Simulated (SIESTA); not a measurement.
**A series of single points on LaB6**

System: LaB6 (7 atoms in the cell).
Method: Kohn-Sham DFT of a periodic cell, LDA, PseudoDojo 0.4 standard, converted to PSML, no spin polarisation (SIESTA 5.4.2).

The 7 runs differ only in the geometry, by an even scaling of the cell at fixed fractional positions. The structure derives from an entry of the Crystallography Open Database.

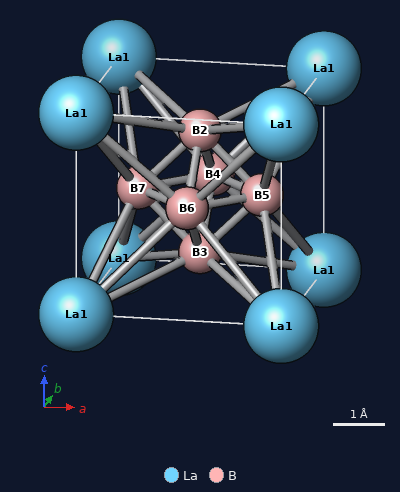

Figure 1. The structure of run 4 (ball-and-stick view of the cell of the calculation, seen slightly off an axis; atoms are numbered from 1 in the order of the input). An atom can appear more than once, as a periodic image.

**Input of run 4**
```
SystemName                      LaB6
SystemLabel                     LaB6
NumberOfSpecies                 2
NumberOfAtoms                   7
%block ChemicalSpeciesLabel
  1  57 La
  2   5 B
%endblock ChemicalSpeciesLabel

LatticeConstant                 1.0 Ang
%block LatticeVectors
     4.1570000000     0.0000000000     0.0000000000
     0.0000000000     4.1570000000     0.0000000000
     0.0000000000     0.0000000000     4.1570000000
%endblock LatticeVectors
AtomicCoordinatesFormat         Fractional
%block AtomicCoordinatesAndAtomicSpecies
     0.0000000000     0.0000000000     0.0000000000  1  La
     0.5000000000     0.5000000000     0.8025000000  2  B
     0.5000000000     0.5000000000     0.1975000000  2  B
     0.5000000000     0.8025000000     0.5000000000  2  B
     0.8025000000     0.5000000000     0.5000000000  2  B
     0.5000000000     0.1975000000     0.5000000000  2  B
     0.1975000000     0.5000000000     0.5000000000  2  B
%endblock AtomicCoordinatesAndAtomicSpecies

%block kgrid.MonkhorstPack
    5   0   0  0.0
    0   5   0  0.0
    0   0   5  0.0
%endblock kgrid.MonkhorstPack
XC.Functional                   LDA
XC.Authors                      PW92
PAO.BasisSize                   DZP
PAO.EnergyShift                 0.003 Ry
Mesh.Cutoff                     800 Ry
OccupationFunction              FD
ElectronicTemperature           0.05 eV
MaxSCFIterations                120
SCF.MustConverge                false
SCF.Mixer.Method                Pulay
SCF.Mixer.Weight                0.25
SCF.Mixer.History               8
SCF.DM.Tolerance                5.0e-05
SCF.H.Tolerance                 1.0e-03 eV
WriteForces                     true
Charge.Mulliken                 end
%block PAO.Basis
  La 5
  n=5 0 2
    4.197 0.000
  n=6 0 2
    9.500 0.000
  n=5 1 2
    4.957 0.000
  n=6 1 1
    9.500
  n=5 2 2
    8.463 0.000
%endblock PAO.Basis
```

Command:
```bash
siesta LaB6.fdf > LaB6.out 2>&1
```

Run 3 differs from it as follows:
```diff
-     4.1570000000     0.0000000000     0.0000000000
-     0.0000000000     4.1570000000     0.0000000000
-     0.0000000000     0.0000000000     4.1570000000
+     4.1290998305     0.0000000000     0.0000000000
+     0.0000000000     4.1290998305     0.0000000000
+     0.0000000000     0.0000000000     4.1290998305
```

**Results, with one run withheld**

```csv
run,volume per atom (Å³),"free energy per atom, from the lowest run given (meV)",pressure (GPa)
1,9.647,11.53,9.31
2,9.852,2.46,4.94
3,10.057,?,?
4,10.262,0.00,−2.78
5,10.467,5.76,−6.14
6,10.673,15.55,−9.06
7,10.878,28.97,−11.84
```

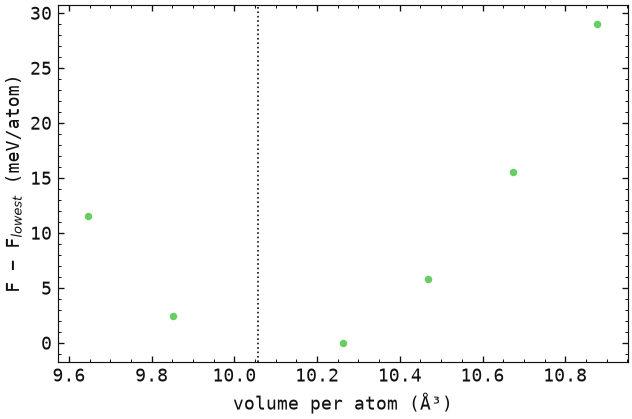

Figure 2. Free energy per atom of the runs given; the dotted line marks run 3.

What should run 3 give?

A cubic polynomial in V^(−2/3) (the Birch–Murnaghan form), fitted to the 6 runs given, misses them by at most 0.03 meV per atom. With x = V^(−2/3) − 0.21150 Å⁻², it reads F = 0.37831 − 1410.1 x + 2.8744e+05 x² − 93317 x³ (meV per atom). At run 3 it gives −1.22 meV per atom, and the run itself gives −1.24. The slope of the fit gives a pressure −dF/dV of 0.88 GPa there, and the run prints 0.91 GPa. The fit has its minimum at 10.104 Å³ per atom, where V d²F/dV² gives 185 GPa. Cell shape and fractional positions are held, so this is the stiffness under even scaling; the relaxed bulk modulus wasn't computed.

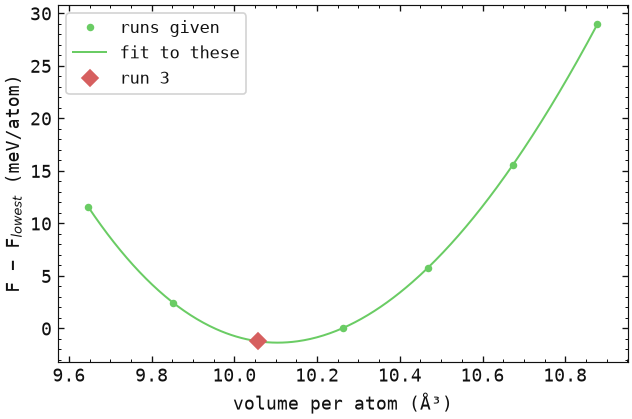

Figure 3. The fit and the withheld run.

**Some lines of the output (run 3)**
```
[...]
outcell: Cell volume (Ang**3)        :     70.3989
stepf: Fermi-Dirac step function
siesta: Etot    =     -1432.609759
siesta: FreeEng =     -1432.636295
        iscf     Eharris(eV)        E_KS(eV)     FreeEng(eV)     dDmax    Ef(eV) dHmax(eV)
siesta: E_KS(eV) =            -1438.1663
siesta: E_KS - E_eggbox =     -1438.1663
siesta: Etot    =     -1438.166334
siesta: FreeEng =     -1438.183012
siesta:         Fermi =      -7.191962
siesta: Cell volume =         70.398945 Ang**3
    Orbital volume contribution        =           8.240455 eV
```

Notes on the run: xc_check: WARNING: Pseudopotential generated with GGA PBE functional. Points of doubt noted for this run: mulliken charges of long orbitals. With a small basis of atomic orbitals these values can differ much from converged plane-wave results.

Run times: 7 timed runs behind this (LDA single point; inputs of 7 atoms) took 5.6 to 7.2 min of wall time each (median 6.3 min), on one thread of Arm Neoverse V1. The hosts were shared, so the times are rough.
